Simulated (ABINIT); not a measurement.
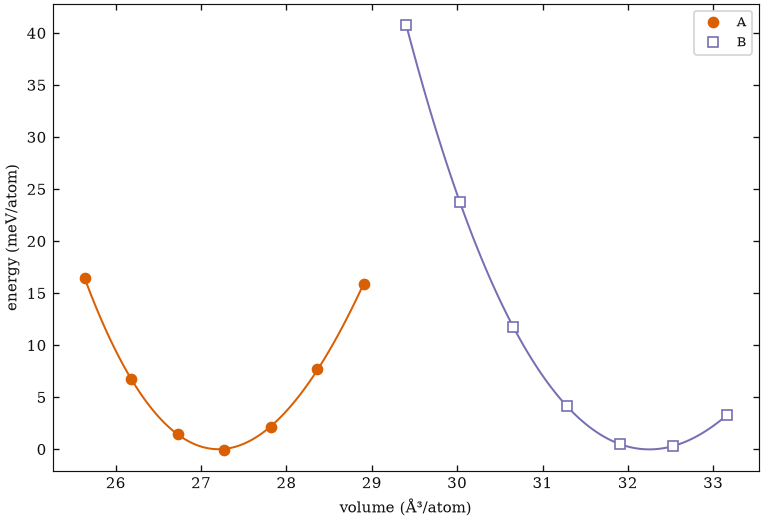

The figure compares two calculations of the energy against volume, each curve from its own zero. The first is for SnSe, space group Fm-3m (No. 225).

The cell holds 2 atoms.

Computed with ABINIT 10.8.3: plane-wave DFT, no spin polarisation; energies at scaled volumes of the given cell, shape and fractions fixed, counted from the fit's minimum, third-order Birch-Murnaghan fit. Level: r2SCAN.

```csv
setting,value
k mesh,8×8×8
occupations,Fermi–Dirac
smearing width,0.05 eV
potentials,JTH PAW PBE v2.0
wave cutoff,707.5 eV
program settings,ecut fine grid 1306.15 eV
```

In the second, Se is replaced by Te on all its sites, which gives SnTe in the same structure. The second calculation uses k mesh 7×7×7.

Q: Which of A and B is the second calculation, and what did the change do?

A: B. The equilibrium volume rises from 27.20 to 32.25 Å³/atom (+19 %) and the bulk modulus falls from 52.9 to 43.4 GPa (−18 %).

For both, limits of the calculation: pressures at fixed basis lie under the slope of the energies.

V0 and the bulk modulus come from third-order Birch–Murnaghan fits.

Of two timed runs behind this (r2SCAN equation of state; inputs of 2 atoms), the shorter took 4.3 min of wall time and the longer 11 min, on one thread of AMD EPYC 9R45 (Zen 5) or Arm Neoverse V1. Launch command: `abinit run.abi > log 2>&1`. The hosts were shared, so the times are rough.
